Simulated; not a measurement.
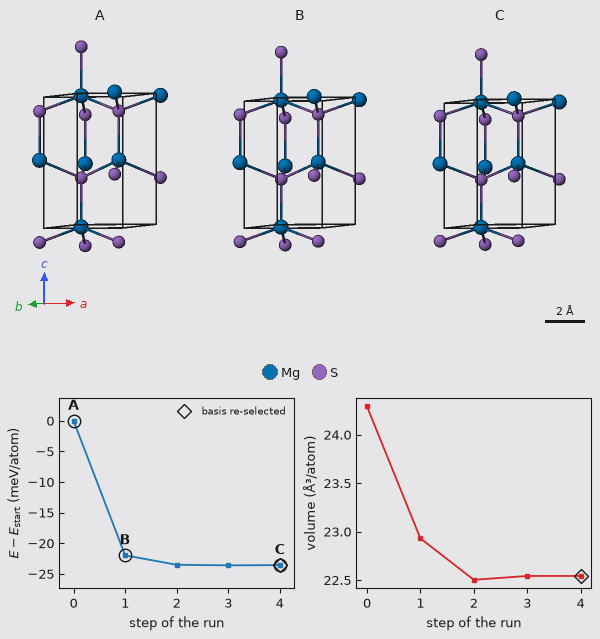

Frames of a relaxation of solid MgS (a generated structure, set up in P6_3mc), marked on the history of the run. The picture is a ball-and-stick view of the cell of the calculation, seen from a free direction.

Case: Be → Mg, Te → S on all its sites, cell and atoms relaxed.

Level of theory: DFT PBEsol, scalar-relativistic, plane waves, PAW. Settings: plane-wave cutoff 420 eV; k-point mesh 6 × 6 × 4; occupations gaussian; smearing width 0.02 eV; no spin polarisation; cell and atoms relaxed; force threshold 0.01 eV/Å; at most 60 steps.

Describe the path.

The largest moves relative to the cell, 0.026 Å, are those of Mg and S atoms. Largest moves by element: Mg 0.026 Å, S 0.026 Å. Cell: a = b 4.080 → 4.025 Å (−1.4 %), c 6.740 → 6.427 Å (−4.6 %). Volume −7.2 %. Some distances before and after: Mg–S 2.517 → 2.452 Å. The space group stays P6_3mc (No. 186). After 3 accepted moves (4 points after the start) the energy has fallen by 23.6 meV per atom. The largest force component goes from 0.046 to 0.0068 eV/Å. Pressure: −3.67 GPa at the start and 0.02 GPa at the end. The SCF was repeated once at an unchanged geometry on a basis and grid sized afresh for the cell, which shifted the energy by less than 0.05 meV per atom at most. Energy changes below include the shifts from bases selected anew. From step 0 to 1: volume −5.6 %, energy −22.0 meV per atom. From step 1 to 4: volume −1.7 %, energy −1.6 meV per atom.

| step | E − E(0), meV/atom | largest force component, eV/Å | pressure, GPa | volume, Å³/atom | note |
| --- | --- | --- | --- | --- | --- |
| 0 | 0.00 | 0.0459 | -3.67 | 24.293 |  |
| 1 | -21.95 | 0.0359 | -0.90 | 22.932 |  |
| 2 | -23.50 | 0.0264 | 0.13 | 22.504 |  |
| 3 | -23.59 | 0.0068 | 0.02 | 22.544 |  |
| 4 | -23.55 | 0.0068 | 0.02 | 22.544 | same geometry, new basis |

Time and hardware: the PBEsol cell relaxation behind this (4 atoms in its input) took 16 s on one thread of Arm Neoverse V2, with a peak memory of 0.35 GiB. The command was `dft run input.yaml --threads 1 --pin off --max-ram 2560MiB --backend cpu --events-out ev --progress --plain --runs-dir out`. The host was shared, and the program was a development build.
